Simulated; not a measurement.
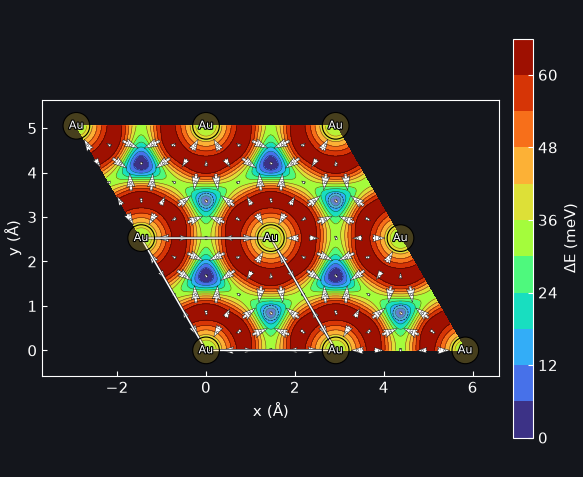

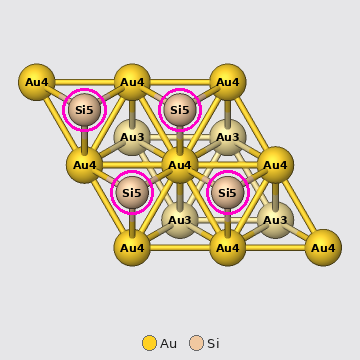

Energy landscape of Si on an Au(001) slab cut from the P6_3/mmc phase, its upper half relaxed before the scan (4 atoms of substrate and one adsorbate in a 1 × 1 cell). 
- Si is moved over the surface cell; relaxed at each place: the height of the adsorbate's atoms; substrate rigid; the origin of the map has the adsorbate above Au4.
- Places are given modulo a cell vector. The map is drawn in real space over the plane of the surface.
- Grid: 6 × 6 points; 10 points were computed and 26 follow by symmetry.
- Energies: meV, counted from the lowest grid point.
- With one adsorbate in each 1 × 1 cell, its nearest image is 2.9 Å away, so neighbouring adsorbates interact.
- Computed with an electronic-structure code, DFT PBE, scalar-relativistic, plane waves, PAW. Settings: cutoff 420 eV, k-mesh 9×9×1, gaussian smearing 0.1 eV, no spin polarisation.

The picture shows filled contours, dots at the grid points, arrows along the force (downhill), their lengths compressed, labelled circles for the atoms of the top layer and small ones for the second layer, the outline of one cell of the 2 × 2 shown. Between grid points the surface is interpolated. The second picture is the structure at the lowest point; rings mark the moved atoms.

Question: Describe this landscape.

Answer: The lowest grid point is at a threefold hollow, (2/6, 4/6) of the cell vectors. Higher local minima lie near a threefold hollow over a second-layer Au atom, (4/6, 2/6) of the cell vectors (10 meV above the lowest at that grid point); the top site over a surface Au atom, (0/6, 0/6) of the cell vectors (31 meV above the lowest at that grid point). The highest grid point, (2/6, 1/6) of the cell vectors [nearest 1 Au at 2.48 Å], lies 65 meV above the lowest. On the interpolated surface the easiest way out of the lowest well to the well at a threefold hollow over a second-layer Au atom, (4/6, 2/6) of the cell vectors passes a barrier of about 33 meV. At the lowest point the adsorbate has 3 Au at 2.70 Å as nearest neighbours, at the highest 1 Au at 2.48 Å. Its relaxed height above the top atom is 2.11 Å at the lowest and 2.33 Å at the highest point.

The values on the grid:

```csv
"second ↓, first →",0/6,1/6,2/6,3/6,4/6,5/6
5/6,49,65,36,36,65,49
4/6,62,36,0,36,62,65
3/6,33,36,36,33,40,40
2/6,62,65,62,40,10,40
1/6,49,49,65,40,40,65
0/6,31,49,62,33,62,49
```

The whole map (10 points run) took 11 min on 1 thread of Arm Neoverse V1 (shared host).
